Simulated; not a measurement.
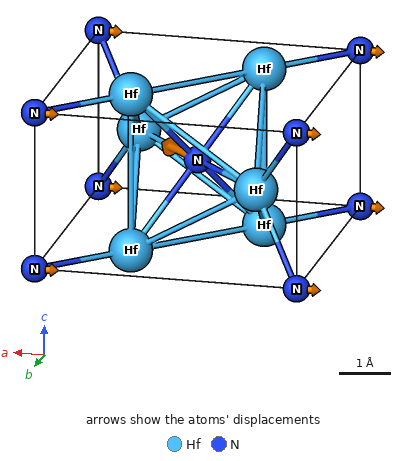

Phonons of a crystal of Hf2N, at the zone centre. The optical levels lie at 18, 131 (×2), 146, 155, 157 (×3), 211, 482 (×2), 548, 554 (×2), 568 cm⁻¹. One mode is drawn. The orange arrows give the relative displacements of the atoms. Style: ball-and-stick. Shown: the cell of the calculation, from a free direction.

Theory: DFT PBEsol, scalar-relativistic, plane waves, PAW. Settings: plane-wave cutoff 420 eV; k-point mesh 8 × 8 × 12; occupations fermi dirac; smearing width 0.15 eV; no spin polarisation.

The frequencies depend somewhat on the k-mesh and the smearing.

Q: Which of these frequencies is the drawn mode's?

A: The level at 554 cm⁻¹. This is the E_u mode (doubly degenerate; one member of the set is drawn), optical level 9 of 10, counted from below, infrared-active by symmetry. The Hf atoms hardly move; it stretches short Hf–N bonds (2.21 Å); the kinetic energy is shared as N 98 %, Hf 2 %. In this calculation the crystal has no gap, so free carriers would screen its infrared response.

Time and hardware: a run of the PBEsol phonon calculation behind this needed 17 min on 2 threads of Intel Xeon at 2.5 GHz (Skylake/Cascade Lake), with a peak memory of 3.9 GiB. The host was shared with other jobs. The program was a development build.
